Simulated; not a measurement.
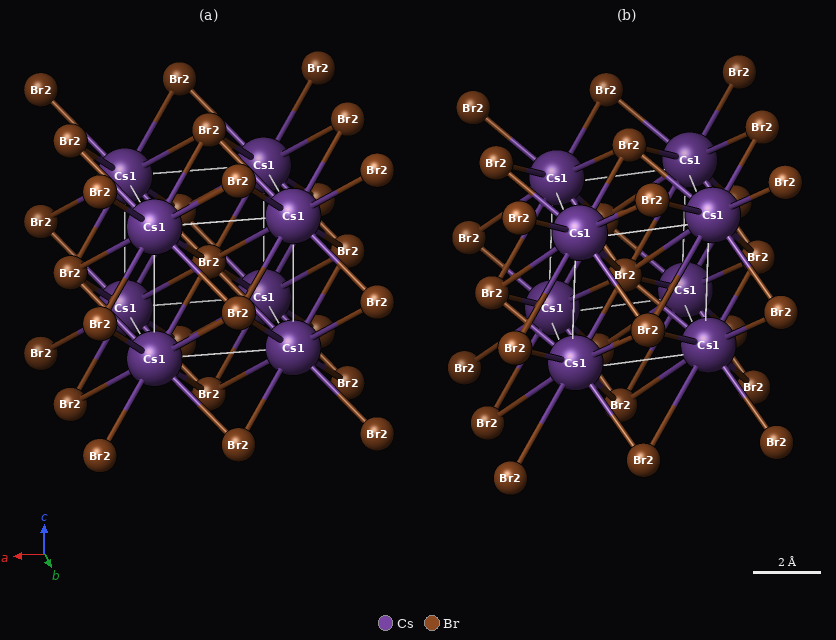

Left: a symmetric starting cell of CsBr. Right: the same structure after one change, at the same scale. A ball-and-stick model of the cell of the calculation, seen from a free direction.

Computed with DFT PBE, scalar-relativistic, plane waves, PAW. Settings: plane-wave cutoff 420 eV; k-point mesh 6 × 6 × 6; occupations gaussian; smearing width 0.02 eV; no spin polarisation.

Which change leads from the left to the right?

Answer. The cell is strained by +4.8 % along [1 1 −1] and −7.2 % across it (volume −9.8 %) and atoms are displaced by 0.26 Å relative to the cell: Br2 0.26 Å along [1 1 −1], Cs1 0.26 Å along [−1 −1 1]. No relaxation follows. The starting cell wasn't computed here and needn't be at equilibrium, so the pressure needn't be due to the change alone.

And its effect?

Answer. Some distances before and after: Br–Cs 3.712 → 3.338 to 4.413 Å. The space group (tolerance 0.01 Å) goes from Pm-3m (No. 221) to R3m (No. 160). The pressure is 5.0 GPa (not all of it need come from the change, since the unchanged cell can be under pressure at this level too). The principal stresses (compression positive) are 4.3 GPa along [1 1 −1] and 5.4 GPa across it. The largest forces, 0.53 eV/Å, act on Cs1 and Br2; on Br2 it points along [−1 −1 1]. The forces point straight back along the displacements (cosine −1.00).

Cost: the PBE single point behind this (2 atoms in its input) took 10 s (wall time) on one thread (processor not recorded). Launch command: `dft run input.yaml --threads 1 --pin off --max-ram 1331MiB --backend cpu --events-out ev --progress --plain --runs-dir out`. The program was a development build.
